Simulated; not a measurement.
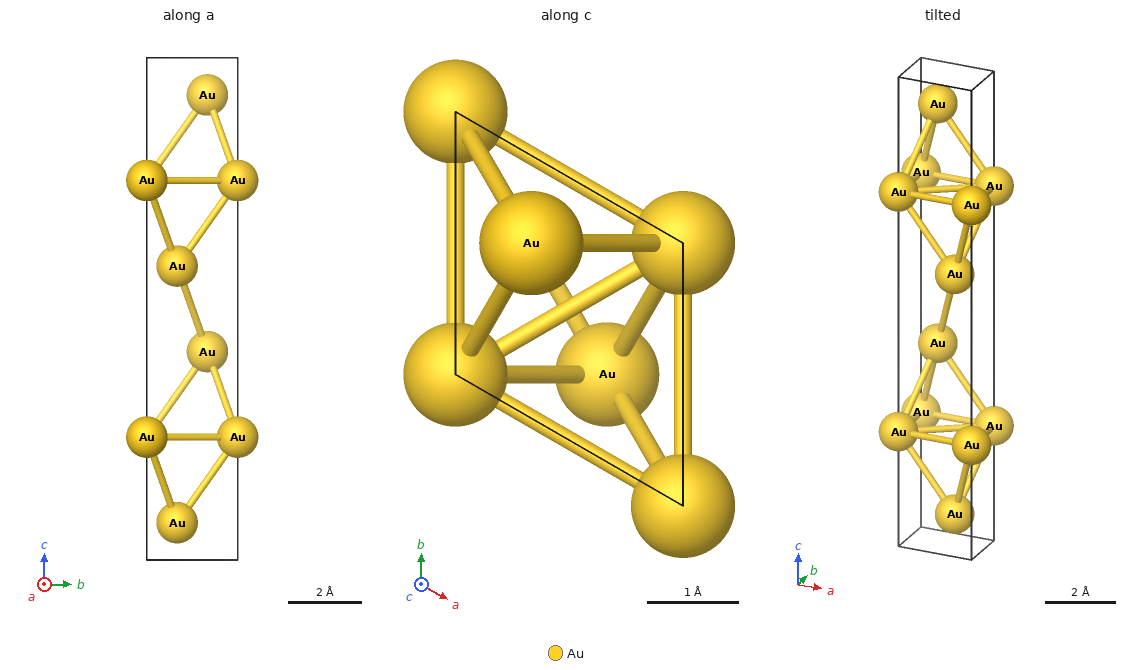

A ball-and-stick picture of a crystal structure, seen along the a axis, along the c axis and slightly off an axis. Atoms at the boundary of the conventional unit cell (the box) are drawn once for each face, edge or corner they touch.

The cell is given by a = 2.893 Å, b = 2.893 Å, c = 13.872 Å, α = 90.00°, β = 90.00°, γ = 120.00°.

Q: How many atoms count towards one cell?

A: 6 (gold), counting shared atoms by their share.

Q: Identify the space group.

A: P-3m1 (No. 164), with Au on 2d, Au on 2c and Au on 2d.

Q: What is the topology of the bonding, in broad terms?

A: The bonds build a three-dimensional framework.

The cell started as a measured structure from the Crystallography Open Database. The cell was then strained or its atoms displaced on purpose. It was run through an electronic-structure code as a DFT input.

At this level of theory the cell isn't at rest (compressed, at 14 GPa and force components up to 1.4 eV/Å), so its distances can differ from those at equilibrium, the more so the softer the solid.

Cost: the PBE single point behind this (6 atoms in its input) took 26 s on 2 threads of Arm Neoverse V1, with a peak memory of 0.81 GiB. Command: `dft run input.yaml --threads 2 --pin off --max-ram 5120MiB --backend cpu --events-out ev --progress --plain --runs-dir out`. The host was shared, and the program was a development build.
